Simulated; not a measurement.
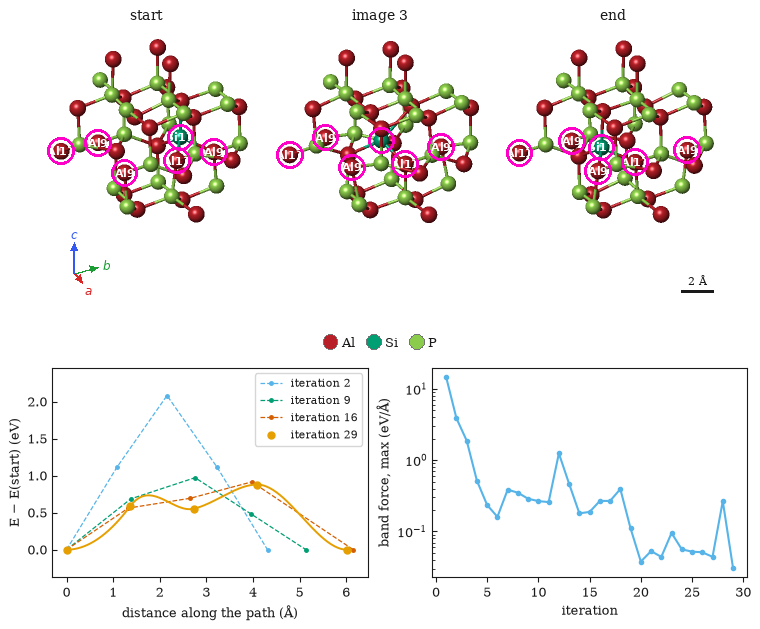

A search for the minimum-energy path of a defect cell of composition Al₁₆SiP₁₄ (31 atoms in the cell) by the nudged elastic band. Images are numbered from 0 (start) to 4 (end). The plot follows the band through its iterations. The picture is a ball-and-stick view of the atoms within 6.1 Å of the middle of the path, seen slightly off an axis. The atoms that move most are ringed. Bonds to atoms that aren't drawn are left out.

The calculation used DFT PBEsol, scalar-relativistic, plane waves, PAW. Run with plane-wave cutoff 420 eV; k-point mesh 2 × 2 × 2; Gaussian smearing 0.02 eV; 3 movable images; climbing image.

Question: How did the profile develop, and is the result final?

Answer: The run is converged, with reservations. The band converged in 29 iterations. The largest component of the band force went from 15 to 0.031 eV/Å. The climbing image converged on the top of the path. Its curvatures weren't checked. The first iteration put the highest image at 6.39 eV. The barrier is about 0.88 eV in both directions, with image 3 at the top; the ends have the same energy. The profile has 2 maxima (images 1, 3) with a dip at image 2 (+0.55 eV), so the process runs in steps.

Limits of the set-up: the periodic images lie only 7.7 Å apart, so the values are limited by the cell's size.

A run of the PBEsol path search behind this (31 atoms in its input) needed 11 min of wall time on 4 threads of Intel Xeon Platinum 8259CL (Skylake/Cascade Lake), with a peak memory of 2.7 GiB. Command: `dft run input.yaml --threads 4 --pin off --max-ram 8192MiB --backend cpu --events-out ev --progress --plain --runs-dir out`. The host was shared, and the program was a development build.
